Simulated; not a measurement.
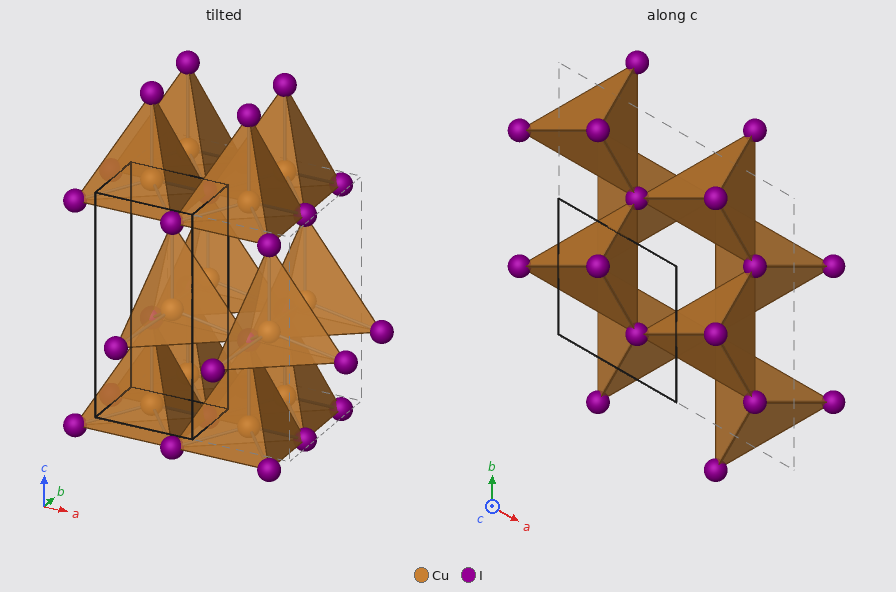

We look at a polyhedral model of the crystal slightly off an axis and along the c axis. The drawing covers 2×2×1 cells, and the solid lines enclose one conventional unit cell. A few atoms beyond the faces are included. Cell: a = 4.310 Å, b = 4.310 Å, c = 7.232 Å, α = 90.00°, β = 90.00°, γ = 120.00°.

Caption:

Formula: CuI. It belongs to space group P6_3mc (No. 186) and has a primitive hexagonal lattice. The arrangement is known as wurtzite. One cell contains 2 Cu, 2 I, 4 atoms in all. The polyhedra are CuI4 tetrahedra; they share corners. The Cu atoms are each bonded to four I in a distorted tetrahedral arrangement at about 2.6 to 2.8 Å. Each I atom has four Cu in a distorted tetrahedral arrangement at about 2.6 to 2.8 Å around it. The bonds build a three-dimensional framework.

The structure was taken from a structure as deposited in the Crystallography Open Database. The cell was then strained or its atoms displaced on purpose. The program was used for an electronic-structure calculation on it.

The run behind this (4 atoms in its input) took 21 s on one thread of Intel Xeon Platinum 8488C (Sapphire Rapids), with a peak memory of 0.57 GiB. Command: `dft run input.yaml --threads 1 --pin off --max-ram 4096MiB --backend cpu --events-out ev --progress --plain --runs-dir out`. The host was shared with other jobs. The program was a development build.
